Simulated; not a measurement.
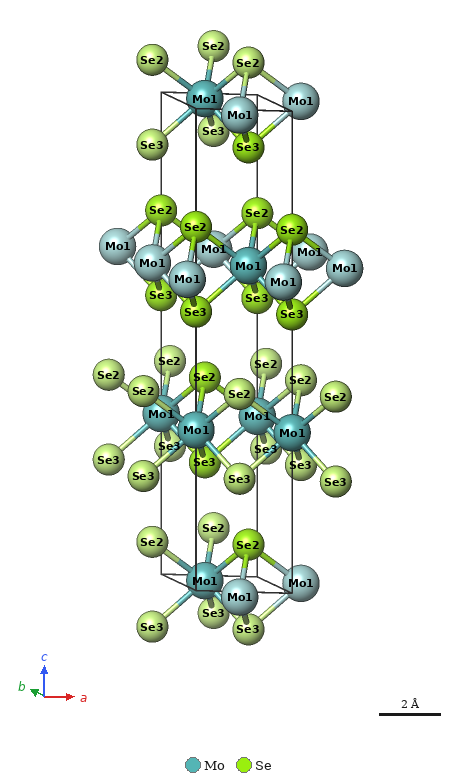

Fig. 1: The structure as given in the input (ball-and-stick view of the cell 3 times as large as that of the calculation, set on its symmetry axes, seen slightly off an axis; neighbours outside the cell are drawn fainter; atoms are numbered from 1 in the order of the input).

**Single-point calculation, with input and output: MoSe2**

The run: single-point calculation of MoSe2 (R3m, 3 atoms in the cell). Method and program: DFT PBE+D3(BJ), scalar-relativistic, plane waves, PAW, PAW set soft_1, no spin polarisation.

The structure derives from an entry of the Crystallography Open Database. Figures and captions count atoms from 1; the log counts them from 0 in places.

Input file:
```yaml
crystal:
  lattice:
    - [1.61385, 0.9317567319, 5.4186]
    - [-1.61385, 0.9317567319, 5.4186]
    - [0.0, -1.8635134639, 5.4186]
  atoms:
    - { symbol: Mo, position: [0.6668514885, 0.6668514885, 0.6668514885] }
    - { symbol: Se, position: [0.2454751584, 0.2454751584, 0.2454751584] }
    - { symbol: Se, position: [0.4214400198, 0.4214400198, 0.4214400198] }
basis:
  ecutwfc: 420
kpoints:
  mp_grid: { grid: [9, 9, 9] }
hamiltonian:
  xc: pbe
  pseudopotentials: { kind: paw, paw: { folder: soft_1 } }
  dispersion: d3bj
scf:
  occupations: { method: gaussian, width: 0.05 }
output:
  forces: true
  stress: true
  eigenvalues: true
  write_density: true
  write_potential: true
  elf: true
  volumetric_format: npy
```

Command:
```bash
dft run input.yaml --threads 1 --pin off --max-ram 2048MiB --backend cpu --events-out ev --progress --plain --runs-dir out
```

The program's output:
```
basis.fft_grid_basis auto: the FFT boxes are laid along the combinations [[1, -1, 0], [0, 1, 0], [0, -1, 1]] of the cell's own vectors, 3.228, 5.730 and 3.228 Å long. The dense box has 24×40×24 points. Along the cell's own vectors, as sized, it would have 40×40×40, 2.78 times as many. Of the 6 symmetry operations that the crystal satisfies within crystal.symmetry.tolerance (time reversal apart; of a slab, those that keep its plane) the dense box along the cell's own vectors carries 6, and the one as laid loses 4 of those. basis.fft_grid_basis: typed keeps the cell's own vectors: state it where this run's energies or levels are differenced outside the engine with another run's, or held beside a run that keeps those vectors. Those combinations have planes normal to reciprocal vector 3, as the cell's own vectors have. Each planar average written beside output.write_density, output.write_potential has a row for each plane of the box: 24. The volumetric files lie along those combinations, not along the cell's own vectors: a cube or XSF file states them, and fields.json those of NumPy files.
Engine: dft, aarch64-unknown-linux-gnu
Pseudopotentials: kind: paw
Pseudopotential: Mo, paw, valence charge 14, recommended cutoff 420 eV (normal), [file]
Pseudopotential: Se, paw, valence charge 16, recommended cutoff 420 eV (normal), [file]
Functional definition: PBE
  parameter kappa = 0.804
  parameter beta = 0.06672455060314922
  exchange = pbe_x(kappa = kappa, mu = beta*pi^2/3)
  correlation = pbe_c(beta = beta)
Crystal: 3 atoms, lattice volume = 48.888 Å³
Basis set: ecut = 420 eV, 973 PW (Γ), FFT grids on a1−a2, a2, −a2+a3, exchange–correlation on 48×80×48 points (8 copies of the dense FFT grid, shifted against one another)
Bands: 28, of which v1, the nominal top of the filled ones, is band 23 counted from 1 (22 counted from 0)
Symmetry: 6 space group operations
Space group: R3m (ITA 160), of the structure as read, at distance tolerance 3.7e-5 Å
k-points: 85 of 729 (time reversal used)
Non-local potential: Mo, projectors of the file, l = 0: 3, l = 1: 2, l = 2: 2, l = 3: 1
Non-local potential: Se, projectors of the file, l = 0: 2, l = 1: 2, l = 2: 3, l = 3: 1
PAW form: soft (Blöchl's): semilocal exchange-correlation on the pseudo side does not see the compensation charge
PAW one-centre angular grid: Mo, 590 points (default); XC on 64 Gauss nodes
PAW one-centre angular grid: Se, 590 points (default); XC on 64 Gauss nodes
Initial density: superposition of atomic densities (chi_scale 0.1, normalization cell, long waves kept (reshape's long-wave potential 0.02 eV rms))
Initial wavefunctions: pseudopotential atomic-orbital guess
Functional: x = pbe(κ = 0.804, μ = 0.2195149727645171), c = pbe(β = 0.06672455060314922)
SCF iter   1: F=—  HF=-15896.625028 eV  |F-HF|=—  |Δ(HF+E_count)|=         —  Δρ=4.61e-2  dr2=2.19e0  ethr=3.10e-3  ⟨swp⟩=6.0  Hψ=9762  notcnv=0
preconditioner: auto → Kerker (q_TF=auto, 2.701 Å⁻¹)  [metal: Δε(μ)=0.017 eV  Ē_g=9.931 eV  σ=0.050 eV  W_gap=0.19  n_scr=16 (ndim 8)  ℏωp=22.5 eV  f_vac=0.000  D(μ)=2.87/eV (n_scr^D=28)]
SCF iter   2: F=—  HF=-15896.369877 eV  |F-HF|=—  |Δ(HF+E_count)|=   2.55e-1  Δρ=3.03e-2  dr2=1.09e0  ethr=3.10e-3  ⟨swp⟩=2.0  Hψ=3409  notcnv=0  defer=74
SCF iter   3: F=—  HF=-15896.117891 eV  |F-HF|=—  |Δ(HF+E_count)|=   2.52e-1  Δρ=6.80e-3  dr2=5.01e-2  ethr=2.36e-3  ⟨swp⟩=2.2  Hψ=3276  notcnv=0  defer=74
SCF iter   4: F=—  HF=-15896.113413 eV  |F-HF|=—  |Δ(HF+E_count)|=   4.48e-3  Δρ=2.57e-3  dr2=7.18e-3  ethr=1.09e-4  ⟨swp⟩=3.0  Hψ=4991  notcnv=0  defer=75
SCF iter   5: F=—  HF=-15896.111995 eV  |F-HF|=—  |Δ(HF+E_count)|=   1.42e-3  Δρ=1.08e-3  dr2=4.88e-4  ethr=1.56e-5  ⟨swp⟩=2.0  Hψ=4490  notcnv=0  defer=76
SCF iter   6: F=—  HF=-15896.112119 eV  |F-HF|=—  |Δ(HF+E_count)|=   1.24e-4  Δρ=5.61e-4  dr2=1.43e-4  ethr=1.06e-6  ⟨swp⟩=2.0  Hψ=4193  notcnv=0  defer=76
SCF iter   7: F=—  HF=-15896.112197 eV  |F-HF|=—  |Δ(HF+E_count)|=   7.72e-5  Δρ=1.21e-4  dr2=6.60e-6  ethr=3.11e-7  ⟨swp⟩=2.0  Hψ=3055  notcnv=0  defer=76
SCF iter   8: F=—  HF=-15896.112197 eV  |F-HF|=—  |Δ(HF+E_count)|=   1.53e-7  Δρ=6.23e-5  dr2=1.88e-6  ethr=1.43e-8  ⟨swp⟩=2.3  Hψ=3449  notcnv=0  defer=76
SCF iter   9: F=—  HF=-15896.112198 eV  |F-HF|=—  |Δ(HF+E_count)|=   1.41e-6  Δρ=1.84e-5  dr2=1.01e-7  ethr=4.09e-9  ⟨swp⟩=2.0  Hψ=3056  notcnv=0  defer=76
SCF iter  10: F=-15896.112198 eV  HF=-15896.112198 eV  |F-HF|=1.34e-8  |Δ(HF+E_count)|=   5.99e-8  Δρ=4.83e-6  dr2=1.11e-8  ethr=2.17e-10  ⟨swp⟩=13.6  Hψ=17661  notcnv=0
SCF 1 converged in 10 iterations: F = -15896.112198 eV  dr2 = 1.11e-8
  greatest PAW one-centre occupation: 1.000 electrons in one spin orbital (limit 2), on the Se atom at site 1 (counted from 0), in its partial waves of l = 2
```

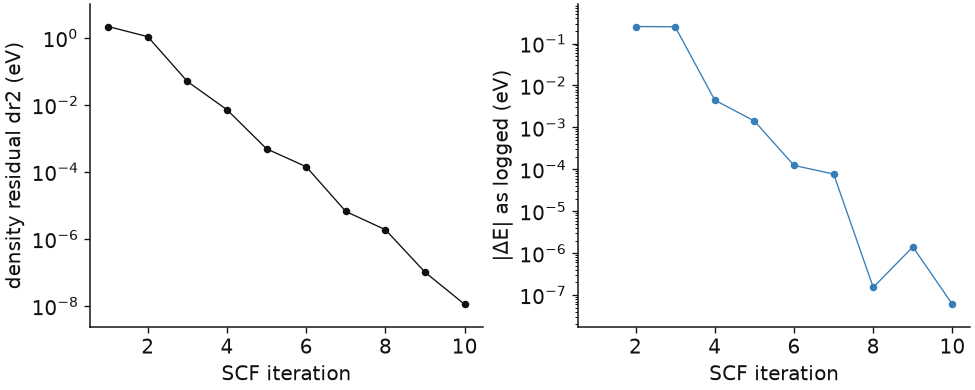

Fig. 2: Convergence of the self-consistent field: density residual dr2 and size of the energy change against the SCF iteration. The residual falls at every step.

```
SCF converged after 10 iterations
Free energy (F): -15896.112198 eV
Harris-Foulkes:  -15896.112198 eV  (|F-HF|=1.34e-8)
Internal energy: -15896.111682 eV  (E = F + TS)
E sigma→0 (E₀):  -15896.111940 eV
Entropy (-TS):   -0.000516 eV (-0.172 meV/atom)
Fermi energy:    16.916446 eV
--- Per-component energies (eV) ---
  E_band       = -659.089532
  E_kinetic    = 665.008048
  E_local      = -5552.241910  (includes V_loc(G=0)·N_el)
  E_nonlocal   = -559.665650
  E_hartree    = 2866.929294
  E_xc         = -354.673404
  E_vxc        = -411.568862  (∫ρ·V_xc dr)
  E_paw        = -7471.728803  (= ΣΔE_a)
  E_vpaw       = -534.476801  (= ΣTr[D̂ρ^β])
  E_aug_tail   = -0.000689  (compensation charges beyond the density's cutoff)
  E_ewald      = -5487.985743
  E_disp       = -1.752826  (pairwise vdW)
  E_smearing   = -0.000516  (= −TS)
  E_closure    = 0.000000  (closes the sum)
  Σ components = -15896.112198   (vs F -15896.112198, Δ=0.00e0)
--- Forces (eV/Å), atoms counted from 1 ---
  atom   1  Mo     0.00000000    -0.00000000     0.02542324
  atom   2  Se    -0.00000000     0.00000000    -5.36456535
  atom   3  Se     0.00000000    -0.00000000     5.33915162
  max |Σ_I F_I| component: 9.51e-6 eV/Å
--- Stress (GPa, compression-positive) ---
       32.277987       0.000000       0.000000
        0.000000      32.277987      -0.000000
        0.000000      -0.000000      59.954454
  P = ⅓ Tr σ = 41.5035 GPa (415.035 kbar)
--- Band table (eV; the first three rows and the last of 85) ---
  k-point 0: bands = ["-44.8775", "-31.8686", "-31.8686", "-31.8389", "-31.8389", "-31.8332", "-31.8332", "-31.8263", "-31.7985", "-31.7985", "-31.7810", "-19.1535", "-18.9981", "-18.9981", "-0.1137", "2.9196", "8.0650", "12.1661", "12.1661", "13.6041", "13.6041", "15.6152", "17.4873", "18.6308", "18.6308", "19.9997", "19.9997", "21.4561"]
  k-point 1: bands = ["-44.8734", "-31.8684", "-31.8679", "-31.8391", "-31.8390", "-31.8331", "-31.8325", "-31.8258", "-31.7986", "-31.7986", "-31.7807", "-19.1413", "-19.0479", "-19.0086", "0.0945", "2.9292", "8.2858", "11.8058", "12.3872", "13.2282", "13.2891", "15.5430", "16.9171", "18.9121", "18.9500", "19.2004", "19.7186", "22.3561"]
  k-point 2: bands = ["-44.8630", "-31.8679", "-31.8662", "-31.8395", "-31.8391", "-31.8327", "-31.8307", "-31.8249", "-31.7989", "-31.7988", "-31.7797", "-19.1720", "-19.1103", "-19.0348", "0.6650", "2.9622", "8.7613", "11.1257", "12.3701", "12.6376", "13.0106", "15.1195", "15.8488", "18.2372", "18.9417", "19.6826", "19.7374", "23.9489"]
  k-point 84: bands = ["-44.8734", "-31.8684", "-31.8679", "-31.8399", "-31.8398", "-31.8325", "-31.8318", "-31.8257", "-31.7984", "-31.7983", "-31.7808", "-19.1423", "-19.0479", "-19.0086", "0.7984", "1.6467", "10.5604", "11.7340", "12.1629", "12.3081", "13.4224", "14.2500", "16.6648", "18.6932", "18.9638", "19.5617", "19.5881", "22.1920"]
```

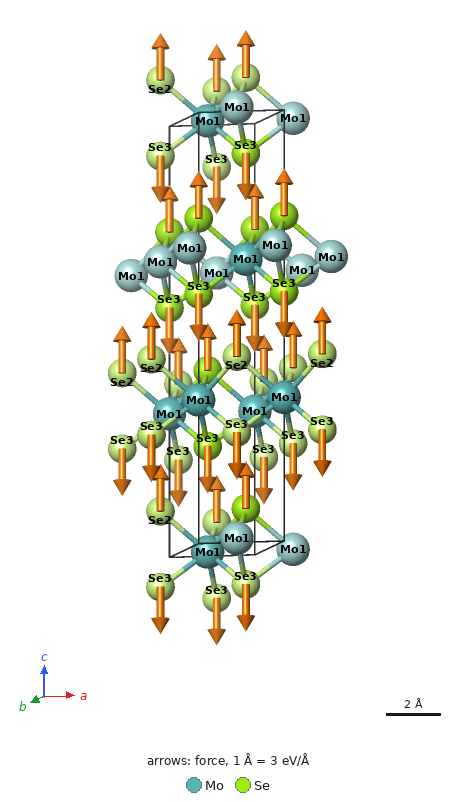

Fig. 3: Forces on the atoms as orange arrows (ball-and-stick view of the cell 3 times as large as that of the calculation, set on its symmetry axes, seen at an oblique angle; neighbours outside the cell are drawn fainter; atoms are numbered from 1 in the order of the input); the smallest are left out. The largest act on Se2 (5.36 eV/Å); Se3 (5.34 eV/Å). The geometry is not a stationary point of this energy.

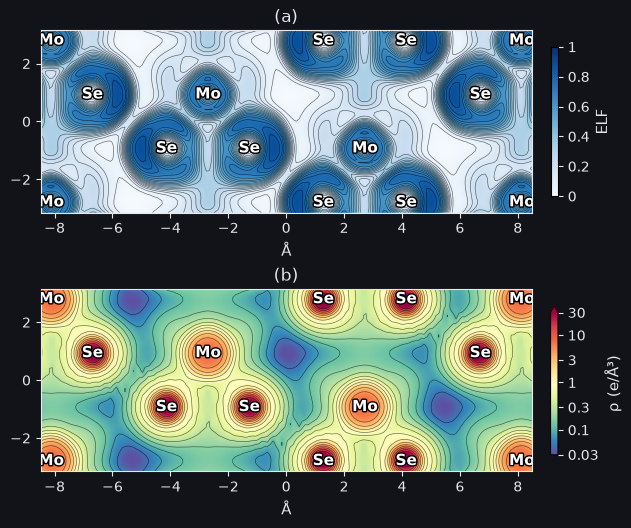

Fig. 4: (a) ELF; (b) valence charge density (pseudo) on the (110) plane of the conventional cell. Mo–Se (2.35 Å): ρ is about 0.72 e/Å³ halfway; the ELF is about 0.50 at the midpoint. Away from the nuclei the density in this plane falls to 0.03 e/Å³ at its lowest. The strong features right at Mo lie inside the PAW spheres (semicore, d or f shells) and say nothing about bonding. The fields are those of the smooth PAW valence density.

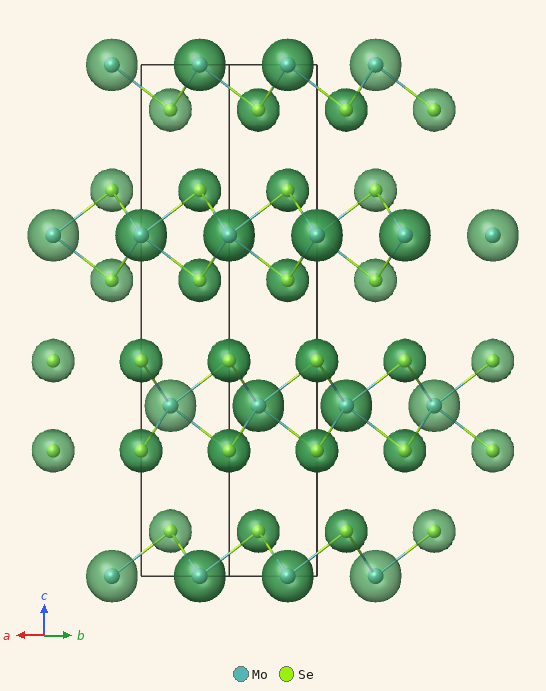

Fig. 5: Isosurface of the valence electron density at 1.5 e/Å³ (green), seen along [110]. Sticks mark near contacts. The outline is the cell set on symmetry axes. At this value the density breaks into separate islands; it holds about 65 % of the electrons treated as valence (semicore included). It is pinched off along the Mo–Se (2.35 Å) contacts. On the grid the lowest density along these lines, outside the cores, is 0.72 e/Å³ (Mo–Se, 2.35 Å).

Summary:

```tsv
quantity	value
outcome	converged
space group (tolerance 0.01 Å)	R3m (160)
electrons treated	46
free energy	−15896.1122 eV
Fermi energy	16.916 eV
gap on the k-point mesh	none (metallic)
pressure	41.50 GPa
largest force (length of the vector)	5.365 eV/Å
hardware	1 thread of Arm Neoverse N1, 98 GiB of memory available, shared host
wall time	32 s
peak memory	0.39 GiB
```
